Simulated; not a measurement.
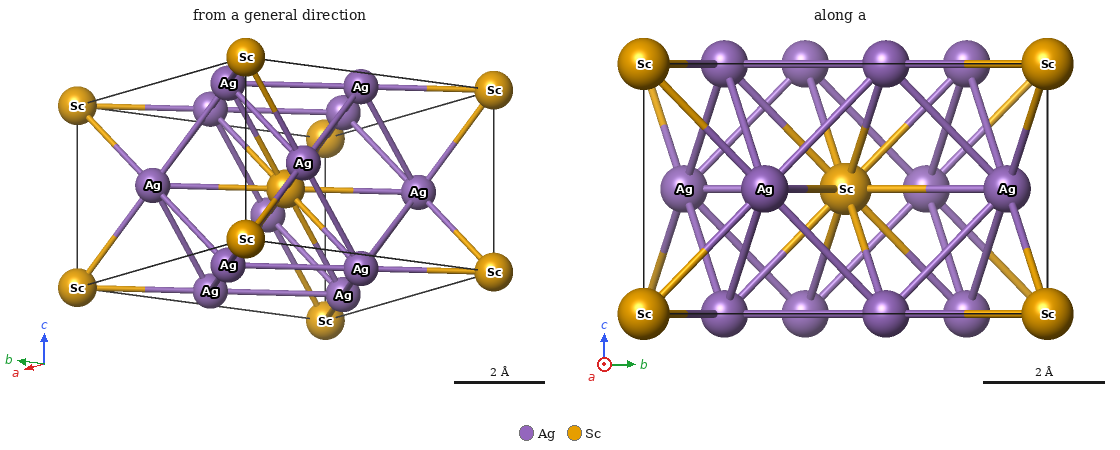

View from a general direction and along the a axis, drawn as a ball-and-stick model. The conventional unit cell is outlined; an atom on or near a face, edge or corner is repeated at each equivalent position.

> Formula?

ScAg₄. The cell holds 2 Sc, 8 Ag, counting shared atoms by their share.

> Space group?

I4/m (No. 87), with Ag on 8h and Sc on 2a.

> What is the topology of the bonding, in broad terms?

The bonds build a three-dimensional framework.

Where the cell comes from: a structure as deposited in the Crystallography Open Database, scaled to 104.9 % of the listed volume. No relaxation was applied. It went into a calculation with the program.

Time and hardware: the run behind this (5 atoms in its input) needed 53 s of wall time on one thread (processor not recorded). The program was a development build.
